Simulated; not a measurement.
# Two runs on MoS2

System: MoS2 (R-3m, 3 atoms in the cell).
Method of the first run: DFT PBE+U, scalar-relativistic, plane waves, PAW, Ueff = 4 eV on Mo atom 1 d, spin-polarised.

The structure derives from an entry of the Crystallography Open Database. Text and figures count atoms from 1; the logs count them from 0 in places.

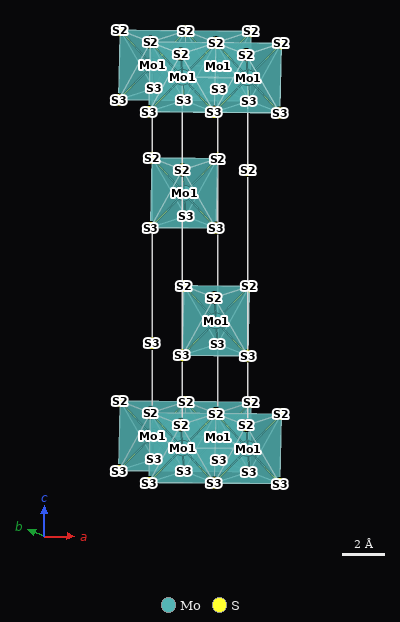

The input geometry (polyhedral view of the cell 3 times as large as that of the calculation, set on its symmetry axes, seen at an oblique angle; polyhedra are completed across the faces of the cell; atoms are numbered from 1 in the order of the input).

### Input file, the first run
```yaml
crystal:
  lattice:
    - [1.58550029, 0.91538902, 6.11499825]
    - [-1.58550029, 0.91538902, 6.11499825]
    - [0.0, -1.83077804, 6.11499825]
  atoms:
    - { symbol: Mo, position: [0.0, 0.0, 0.0], spin: 2.0 }
    - { symbol: S, position: [0.75, 0.75, 0.75] }
    - { symbol: S, position: [0.25, 0.25, 0.25] }
basis:
  ecutwfc: 420
  ecutrho_ratio: 4
kpoints:
  mp_grid: { grid: [7, 7, 7] }
hamiltonian:
  xc: pbe
  hubbard:
    sites:
      - { site: 0, l: d, u_eff: 4.0, starting_ns: [{ spin: up, occupation_matrix: s0up }, { spin: down, occupation_matrix: s0down }] }
    occupation_matrices:
      s0up:
        matrix:
          - [0.02, 0.0, 0.0, 0.0, 0.0]
          - [0.0, 0.02, 0.0, 0.0, 0.0]
          - [0.0, 0.0, 0.02, 0.0, 0.0]
          - [0.0, 0.0, 0.0, 0.97, 0.0]
          - [0.0, 0.0, 0.0, 0.0, 0.97]
      s0down:
        matrix:
          - [0.02, 0.0, 0.0, 0.0, 0.0]
          - [0.0, 0.02, 0.0, 0.0, 0.0]
          - [0.0, 0.0, 0.02, 0.0, 0.0]
          - [0.0, 0.0, 0.0, 0.02, 0.0]
          - [0.0, 0.0, 0.0, 0.0, 0.02]
    ns_hold: { iters: 5 }
scf:
  occupations: { method: gaussian, width: 0.05 }
  lower_state_search: "off"
  max_iter: 150
output:
  forces: true
  stress: true
  eigenvalues: true
  populations: true
  hubbard: { sites: [{ site: 0, l: d }] }
magnetization:
  spin_polarized: true
```

Command:
```bash
dft run input.yaml --threads 2 --pin off --max-ram 3072MiB --backend cpu --events-out ev --progress --plain --runs-dir out
```

Hardware: 2 threads of Arm Neoverse N1, 54 GiB of memory available, shared host.

### Output, shortened to warnings, some set-up lines, iterations and results (the first run)
```
WARN: hamiltonian.hubbard: on 1 of 2 specified blocks the occupation matrix of this SCF's result fails the test of the specified filling. At site 0 ↑ (sites count from 0 in the list of atoms of the cell that this SCF solves) the least filled combination of the orbitals specified full has occupation 0.799, and the fullest combination of the orbitals specified empty has occupation 0.615; the …
Basis set: ecut = 420 eV, 1023 PW (Γ), FFT grids on a1−a3, a2−a3, a3, exchange–correlation on 48×48×90 points (8 copies of the dense FFT grid, shifted against one another)
Symmetry: 12 space group operations
k-points: 44 of 343
Initial density: superposition of atomic densities (chi_scale 0.1, normalization cell)
[...]
SCF iter   1: F=—  HF=-6756.500675 eV  |F-HF|=—  |Δ(HF+E_count)|=         —  Δρ=7.87e-2 (↑7.87e-2 ↓4.64e-2)  dr2=1.09e1  dr2_m=5.67e-1  M=1.848 μB ∫|m|=1.882 μB  β_m=0.30  …
SCF iter   2: F=—  HF=-6754.758084 eV  |F-HF|=—  |Δ(HF+E_count)|=    1.74e0  Δρ=4.77e-2 (↑4.77e-2 ↓3.11e-2)  dr2=3.41e0  dr2_m=2.65e-1  M=1.759 μB ∫|m|=1.831 μB  β_m=0.30  …
SCF iter   3: F=—  HF=-6754.098719 eV  |F-HF|=—  |Δ(HF+E_count)|=   6.59e-1  Δρ=2.30e-2 (↑1.43e-2 ↓2.30e-2)  dr2=3.93e-1  dr2_m=1.18e-1  M=1.590 μB ∫|m|=1.720 μB  β_m=0.30  …
SCF iter   4: F=—  HF=-6754.203284 eV  |F-HF|=—  |Δ(HF+E_count)|=   1.05e-1  Δρ=2.07e-2 (↑2.07e-2 ↓1.41e-2)  dr2=5.84e-1  dr2_m=6.78e-2  M=1.687 μB ∫|m|=1.804 μB  β_m=1.00  …
SCF iter   5: F=—  HF=-6754.135125 eV  |F-HF|=—  |Δ(HF+E_count)|=   6.82e-2  Δρ=3.70e-3 (↑3.50e-3 ↓3.70e-3)  dr2=4.84e-2  dr2_m=8.37e-4  M=1.623 μB ∫|m|=1.775 μB  β_m=0.30  …
[... 16 lines ...]
SCF iter  22: F=—  HF=-6756.851721 eV  |F-HF|=—  |Δ(HF+E_count)|=   2.14e-4  Δρ=8.07e-5 (↑8.07e-5 ↓5.04e-5)  dr2=3.75e-6  dr2_m=1.50e-6  M=1.480 μB ∫|m|=1.710 μB  β_m=0.99  …
SCF iter  23: F=—  HF=-6756.851736 eV  |F-HF|=—  |Δ(HF+E_count)|=   1.45e-5  Δρ=2.03e-5 (↑1.60e-5 ↓2.03e-5)  dr2=1.04e-6  dr2_m=6.76e-8  M=1.480 μB ∫|m|=1.713 μB  β_m=0.99  …
SCF iter  24: F=—  HF=-6756.851737 eV  |F-HF|=—  |Δ(HF+E_count)|=   9.29e-7  Δρ=1.32e-5 (↑7.47e-6 ↓1.32e-5)  dr2=3.13e-7  dr2_m=3.35e-8  M=1.480 μB ∫|m|=1.712 μB  β_m=1.00  …
SCF iter  25: F=-6756.851737 eV  HF=-6756.851737 eV  |F-HF|=7.06e-10  |Δ(HF+E_count)|=   1.98e-7  Δρ=2.54e-6 (↑2.54e-6 ↓1.71e-6)  dr2=9.73e-9  dr2_m=1.21e-9  M=1.481 μB …
SCF 1 converged in 25 iterations: F = -6756.851737 eV  dr2 = 9.73e-9
SCF converged after 25 iterations
Magnetization: 1.4805 μB (13.7403 up, 12.2597 down)
Absolute magnetization: 1.7130 μB (∫|ρ↑−ρ↓|, with the PAW one-centre terms)
Spin contamination: 0.1526 ħ² per cell (⟨S²⟩ above its minimum at these occupations)
Per-site moments (μB) at R_I (Å): [(1.1133971209421247, 0.9838642517170558), (-0.032187966207743966, 0.9838642517170562), (-0.03218796620774387, 0.9838642517170558)]
Free energy (F): -6756.851737 eV
Harris-Foulkes:  -6756.851737 eV  (|F-HF|=7.06e-10)
Internal energy: -6756.850065 eV  (E = F + TS)
E sigma→0 (E₀):  -6756.850901 eV
Entropy (-TS):   -0.001672 eV (-0.557 meV/atom)
Fermi energy:    10.947423 eV
--- Per-component energies (eV) ---
  E_band       = -154.210045
  E_kinetic    = 661.557894
  E_local      = -1983.128267  (includes V_loc(G=0)·N_el)
  E_nonlocal   = 201.228249
  E_hartree    = 764.656844
  E_xc         = -379.777387
  E_vxc        = -406.641837  (∫ρ·V_xc dr)
  E_hubbard    = 4.088194  (on-site DFT+U / exact-exchange correction)
  E_vhub       = -2.003347  (the Hubbard potential's part of the band-sum identity)
  E_paw        = -4402.535572  (= ΣΔE_a)
  E_vpaw       = -154.539832  (= ΣTr[D̂ρ^β])
  E_aug_tail   = 0.000041  (compensation charges beyond the density's cutoff)
  E_ewald      = -1622.940059
  E_smearing   = -0.001672  (= −TS)
  E_closure    = -0.000000  (closes the sum)
  Σ components = -6756.851737   (vs F -6756.851737, Δ=0.00e0)
--- Specified on-site occupations, and those of the state reported ---
  electrons in the specified blocks: 2.1000 specified, 5.0899 found
  site 0 (l=d) ↑: largest change of an orbital's occupation 0.6306; electrons 2.0000 specified, 3.3134 found; spectral distance 0.8462
  site 0 (l=d) ↓: largest change of an orbital's occupation 0.4256; electrons 0.1000 specified, 1.7765 found; spectral distance 0.7706
--- Forces (eV/Å), atoms counted from 1 ---
  atom   1  Mo    -0.00000000     0.00000000    -0.00000000
  atom   2  S      0.00000000    -0.00000000     1.32429028
  atom   3  S      0.00000000     0.00000000    -1.32429028
  max |Σ_I F_I| component: 1.06e-30 eV/Å
--- Stress (GPa, compression-positive) ---
       17.499937       0.000000       0.000000
        0.000000      17.499937      -0.000000
       -0.000000      -0.000000      13.709111
  P = ⅓ Tr σ = 16.2363 GPa (162.363 kbar)
Occupation matrices written to [file]
--- Löwdin populations: 3 sites ---
  site symbol       q [e]    m [muB]
     0     Mo     13.5846     1.5479
     1      S      6.1129    -0.0398
     2      S      6.1129    -0.0398
  spilling = 0.007292 (of n_electrons = 26.000000)
--- Occupation matrices: 1 shell (run DFT+U table (all-electron-ortho-atomic); ε = 5.70e-3) ---
  Mo0 d_4D: site group D3d (-3m)
[...]
```

The input of the second run differs as follows (lines with − go, lines with + come):
```diff
-    - { symbol: Mo, position: [0.0, 0.0, 0.0], spin: 2.0 }
+    - { symbol: Mo, position: [0.0, 0.0, 0.0], spin: 0.3 }
-          - [0.0, 0.0, 0.0, 0.0, 0.97]
+          - [0.0, 0.0, 0.0, 0.0, 0.02]
-          - [0.0, 0.0, 0.02, 0.0, 0.0]
+          - [0.0, 0.0, 0.97, 0.0, 0.0]
```

Predict how the results change.

With the same functional and potentials, the second run lies 34.4 meV per atom lower. The net moment of the cell goes from 1.48 to 0.16 μB. The pressure goes from 16.24 to 8.66 GPa. The largest force goes from 1.324 to 1.004 eV/Å. The SCF takes 29 iterations against 25. The irreducible k-points go from 44 to 100. On the same kind of shared host the second run took about 2.6 times as long.

### Output, shortened to warnings, some set-up lines, iterations and results (the second run)
```
Warning: crystal.symmetry: narrowed to the stabiliser of the occupation matrices — unitary ops 12 → 4; lowered by the specified shell (site 0, l: d); largest admitted image defect 4.4e-16, smallest excluded 7.1e-1 — at a splitting's scale: the group the occupation matrices' own texture admits
WARN: hamiltonian.hubbard: on 2 of 2 specified blocks the occupation matrix of this SCF's result fails the test of the specified filling. At site 0 ↑ (sites count from 0 in the list of atoms of the cell that this SCF solves) the least filled combination of the orbitals specified full has occupation 0.614, and the fullest combination of the orbitals specified empty has occupation 0.580; the …
Basis set: ecut = 420 eV, 1023 PW (Γ), FFT grids on a1−a3, a2−a3, a3, exchange–correlation on 48×48×90 points (8 copies of the dense FFT grid, shifted against one another)
Symmetry: 4 space group operations
k-points: 100 of 343
Initial density: superposition of atomic densities (chi_scale 0.1, normalization cell)
[...]
SCF iter   1: F=—  HF=-6756.131789 eV  |F-HF|=—  |Δ(HF+E_count)|=         —  Δρ=6.54e-2 (↑6.54e-2 ↓5.18e-2)  dr2=1.20e1  dr2_m=1.17e-1  M=0.123 μB ∫|m|=0.546 μB  β_m=0.30  …
SCF iter   2: F=—  HF=-6754.206756 eV  |F-HF|=—  |Δ(HF+E_count)|=    1.93e0  Δρ=3.92e-2 (↑3.92e-2 ↓3.05e-2)  dr2=3.41e0  dr2_m=6.80e-2  M=0.195 μB ∫|m|=0.601 μB  β_m=0.30  …
SCF iter   3: F=—  HF=-6753.612881 eV  |F-HF|=—  |Δ(HF+E_count)|=   5.94e-1  Δρ=1.58e-2 (↑1.49e-2 ↓1.58e-2)  dr2=4.82e-1  dr2_m=4.10e-2  M=0.311 μB ∫|m|=0.641 μB  β_m=0.30  …
SCF iter   4: F=—  HF=-6753.741506 eV  |F-HF|=—  |Δ(HF+E_count)|=   1.29e-1  Δρ=1.92e-2 (↑1.92e-2 ↓1.49e-2)  dr2=8.52e-1  dr2_m=2.53e-2  M=0.275 μB ∫|m|=0.679 μB  β_m=0.30  …
SCF iter   5: F=—  HF=-6753.602028 eV  |F-HF|=—  |Δ(HF+E_count)|=   1.39e-1  Δρ=7.50e-3 (↑5.39e-3 ↓7.50e-3)  dr2=6.36e-2  dr2_m=1.44e-2  M=0.292 μB ∫|m|=0.686 μB  β_m=1.00  …
[... 20 lines ...]
SCF iter  26: F=-6756.954917 eV  HF=-6756.954917 eV  |F-HF|=5.49e-8  |Δ(HF+E_count)|=   4.37e-7  Δρ=6.23e-6 (↑6.23e-6 ↓5.29e-6)  dr2=3.38e-9  dr2_m=1.54e-8  M=0.160 μB …
SCF iter  27: F=-6756.954918 eV  HF=-6756.954918 eV  |F-HF|=8.96e-9  |Δ(HF+E_count)|=   2.91e-7  Δρ=3.26e-6 (↑2.15e-6 ↓3.26e-6)  dr2=4.86e-9  dr2_m=2.90e-9  M=0.160 μB …
SCF iter  28: F=-6756.954918 eV  HF=-6756.954918 eV  |F-HF|=1.80e-9  |Δ(HF+E_count)|=   5.76e-8  Δρ=1.40e-6 (↑6.94e-7 ↓1.40e-6)  dr2=3.71e-9  dr2_m=1.82e-10  M=0.160 μB …
SCF iter  29: F=-6756.954918 eV  HF=-6756.954918 eV  |F-HF|=5.55e-11  |Δ(HF+E_count)|=   2.08e-9  Δρ=3.18e-7 (↑3.18e-7 ↓2.65e-7)  dr2=1.17e-10  dr2_m=2.10e-11  M=0.160 μB …
SCF 1 converged in 29 iterations: F = -6756.954918 eV  dr2 = 1.17e-10
SCF converged after 29 iterations
Magnetization: 0.1603 μB (13.0802 up, 12.9198 down)
Absolute magnetization: 0.3098 μB (∫|ρ↑−ρ↓|, with the PAW one-centre terms)
Spin contamination: 0.0727 ħ² per cell (⟨S²⟩ above its minimum at these occupations)
Per-site moments (μB) at R_I (Å): [(0.1115428167557825, 0.9838642517170558), (0.001296936874181203, 0.9838642517170562), (0.0012969368741812144, 0.9838642517170558)]
Free energy (F): -6756.954918 eV
Harris-Foulkes:  -6756.954918 eV  (|F-HF|=5.55e-11)
Internal energy: -6756.954233 eV  (E = F + TS)
E sigma→0 (E₀):  -6756.954576 eV
Entropy (-TS):   -0.000684 eV (-0.228 meV/atom)
Fermi energy:    11.134309 eV
--- Per-component energies (eV) ---
  E_band       = -155.079309
  E_kinetic    = 658.800308
  E_local      = -1979.546821  (includes V_loc(G=0)·N_el)
  E_nonlocal   = 199.855687
  E_hartree    = 763.048081
  E_xc         = -379.157912
  E_vxc        = -405.878747  (∫ρ·V_xc dr)
  E_hubbard    = 4.850620  (on-site DFT+U / exact-exchange correction)
  E_vhub       = -0.660299  (the Hubbard potential's part of the band-sum identity)
  E_paw        = -4401.864179  (= ΣΔE_a)
  E_vpaw       = -153.745356  (= ΣTr[D̂ρ^β])
  E_aug_tail   = 0.000041  (compensation charges beyond the density's cutoff)
  E_ewald      = -1622.940059
  E_smearing   = -0.000684  (= −TS)
  E_closure    = 0.000000  (closes the sum)
  Σ components = -6756.954918   (vs F -6756.954918, Δ=0.00e0)
--- Specified on-site occupations, and those of the state reported ---
  electrons in the specified blocks: 2.1000 specified, 5.1808 found
  site 0 (l=d) ↑: largest change of an orbital's occupation 0.5768; electrons 1.0500 specified, 2.6637 found; spectral distance 0.9654
  site 0 (l=d) ↓: largest change of an orbital's occupation 0.5496; electrons 1.0500 specified, 2.5171 found; spectral distance 1.0204
--- Forces (eV/Å), atoms counted from 1 ---
  atom   1  Mo     0.00000000     0.00000000     0.00000000
  atom   2  S      0.00000000    -0.00061015     1.00444553
  atom   3  S      0.00000000     0.00061015    -1.00444553
  max |Σ_I F_I| component: 2.22e-16 eV/Å
--- Stress (GPa, compression-positive) ---
        7.897101       0.000000       0.000000
        0.000000       7.280806      -0.068295
        0.000000      -0.068296      10.810553
  P = ⅓ Tr σ = 8.6628 GPa (86.628 kbar)
Occupation matrices written to [file]
--- Löwdin populations: 3 sites ---
  site symbol       q [e]    m [muB]
     0     Mo     13.6727     0.1482
     1      S      6.0651     0.0056
     2      S      6.0651     0.0056
  spilling = 0.007583 (of n_electrons = 26.000000)
--- Occupation matrices: 1 shell (run DFT+U table (all-electron-ortho-atomic); ε = 7.27e-4) ---
  Mo0 d_4D: site group D3d (-3m)
[...]
```

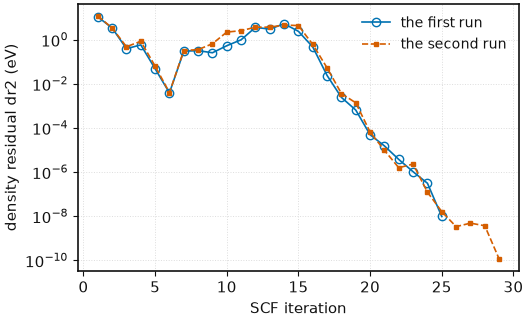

Convergence of the two runs: density residual dr2 against the SCF iteration. The first run takes 25 iterations in all, and the second run takes 29.

### The two runs side by side

| quantity | the first run | the second run |
| --- | --- | --- |
| outcome | converged | converged |
| free energy per atom (eV) | −2252.2839 | −2252.3183 |
| energy per atom, smearing taken to zero (eV) | −2252.2836 | −2252.3182 |
| gap on the mesh (eV) | 0.00 | 0.00 |
| net moment of the cell (μB) | 1.48 | 0.16 |
| absolute moment of the cell (μB) | 1.71 | 0.31 |
| pressure (GPa) | 16.24 | 8.66 |
| largest force (eV/Å) | 1.324 | 1.004 |
| SCF iterations | 25 | 29 |
| irreducible k-points | 44 | 100 |
| plane waves at Γ | 1023 | 1023 |
| wall time (shared host) | 14 s | 37 s |

For the first run: Warnings: the typed occupations were not kept. The cell is under a pressure of 16.2 GPa at this level, so it is not at its volume of zero pressure. For the second run: Warnings: the typed occupations were not kept; the occupation matrices lower the symmetry. The cell is under a pressure of 8.7 GPa at this level, so it is not at its volume of zero pressure.
